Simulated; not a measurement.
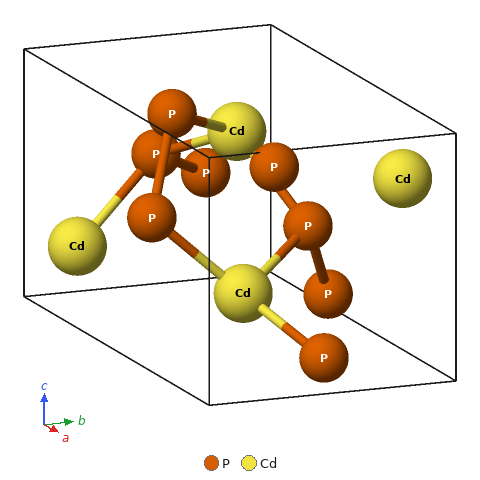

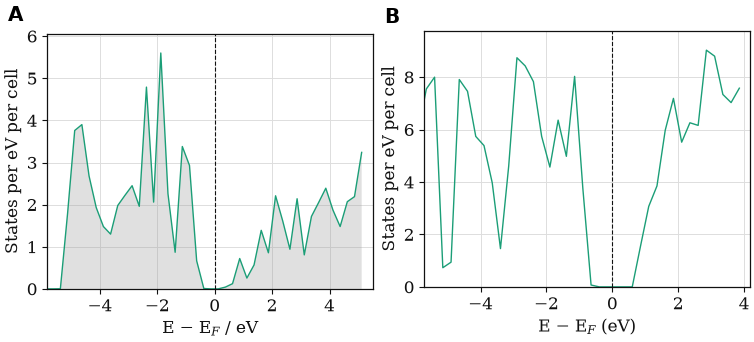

The first picture shows a structure, the second two computed total densities of states of different materials (energies from the Fermi level, put mid-gap where there is a gap). The structure was calculated with DFT with r2SCAN, PAW plane waves, no spin polarisation.

Q: Which plot belongs to the structure shown?

A: B. The structure is CdP$_{2}$, space group Pna2_1 (No. 33), 12 atoms in the cell, and the calculation gives a gap of 1.4 eV. The other plot: A is PbI$_{2}$, space group P-3m1, 3 atoms in the cell, a database entry, rescaled (PBE+SOC, gap 1.1 eV).

Of two timed runs behind this (inputs of 3 to 12 atoms), the shorter took 39 s of wall time and the longer 3 min, on 1 to 2 threads (processor not recorded). The program was a development build.
